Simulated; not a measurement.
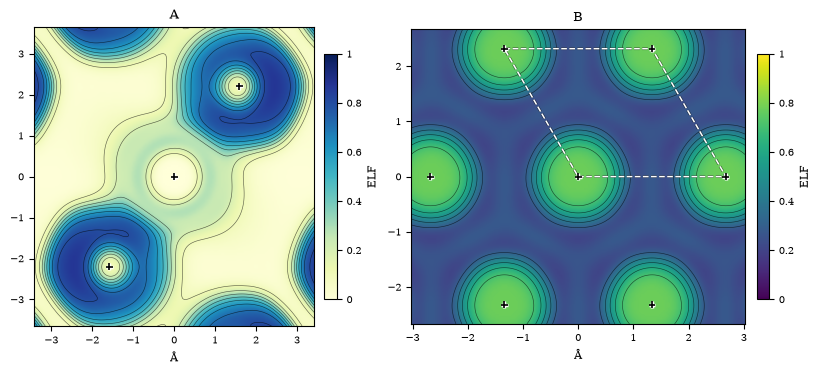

The electron localisation function of 2 systems, each on a plane through atoms (crosses mark nuclei in the plane).

The calculation used DFT PBEsol, scalar-relativistic, plane waves, PAW.

System 1: Rh, the (001) plane of the calculation cell. Space group P6₃/mmc; a cell that goes back to a database of computed crystals (as listed there, or changed since), not necessarily the ambient phase; computed without spin polarisation.

```
CELL_PARAMETERS angstrom
2.67543 0.00000 0.00000
-1.33772 2.31699 0.00000
0.00000 0.00000 17.45428
ATOMIC_POSITIONS crystal
Rh 0.00000 0.00000 0.50000
Rh 0.00000 0.00000 0.00000
Rh 0.33333 0.66667 0.12500
Rh 0.33333 0.66667 0.62500
Rh 0.00000 0.00000 0.25000
Rh 0.00000 0.00000 0.75000
Rh 0.66667 0.33333 0.37500
Rh 0.66667 0.33333 0.87500
```

System 2: SnSe2, the (110) plane of the conventional cell. Space group P-3m1; a cell that goes back to a database of computed crystals (as listed there, or changed since), not necessarily the ambient phase.

```
Sn Se
1.0
     3.81745    0.00000    0.00000
    -1.90872    3.30601    0.00000
     0.00000    0.00000    6.15468
Sn Se
1 2
Direct
  0.00000 0.00000 0.00000
  0.66667 0.33333 0.74217
  0.33333 0.66667 0.25783
```

> Match each panel to its system.

Panel A is system 2, SnSe2: the plane holds Sn and Se. Sn–Se (2.72 Å): the ELF is about 0.60 at the midpoint. Panel B is system 1, Rh: the plane holds Rh. Rh–Rh (2.68 Å): the ELF is about 0.30 at the midpoint: no shared electron pair shows on this line.

Wall time of the runs: PBEsol single point (8 atoms), 3.9 s on 2 threads of AMD EPYC 9R45 (Zen 5); PBEsol cell relaxation (3 atoms), 85 s on one thread of Arm Neoverse V2. Launch command of the longer: `dft run input.yaml --threads 1 --pin off --max-ram 2560MiB --backend cpu --events-out ev --progress --plain --runs-dir out`. This isn't a like-for-like benchmark. The hosts were shared with other jobs. The program was a development build.
